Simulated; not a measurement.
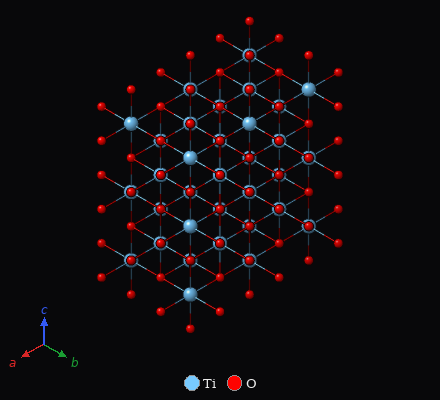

TiO (Fm-3m, No. 225): a calculation's starting geometry.

```
Ti O
1.0
     4.29300    0.00000    0.00000
     0.00000    4.29300    0.00000
     0.00000    0.00000    4.29300
Ti O
4 4
Direct
  0.00000 0.00000 0.00000
  0.00000 0.50000 0.50000
  0.50000 0.00000 0.50000
  0.50000 0.50000 0.00000
  0.00000 0.50000 0.00000
  0.00000 0.00000 0.50000
  0.50000 0.50000 0.50000
  0.50000 0.00000 0.00000
```

> What will a dark-field STEM-like image along [111] show? Simulated incoherent Z contrast: every atom adds Z^1.6 spread by a probe of 1.20 Å full width; channelling and multiple scattering are left out. The probe carries 25 % of its weight in a tail 2.5 times as wide. Shot noise was added.

The columns repeat on a hexagonal net with a repeat of 1.75 Å (plane group p6mm). All columns are alike (Ti + O). The shortest distance between visible columns is 1.75 Å in projection. Along the beam the structure repeats every 7.44 Å (by the cell; the image doesn't show it).

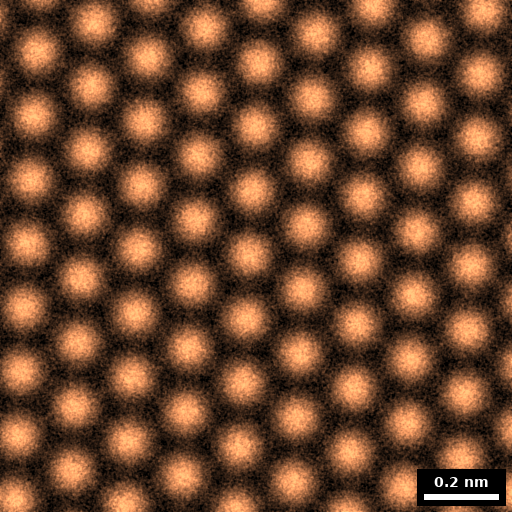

The simulated image.

Timing: the run behind this (4 atoms in its input) needed 11 s (wall time) on 2 threads (processor not recorded). The program was a development build.
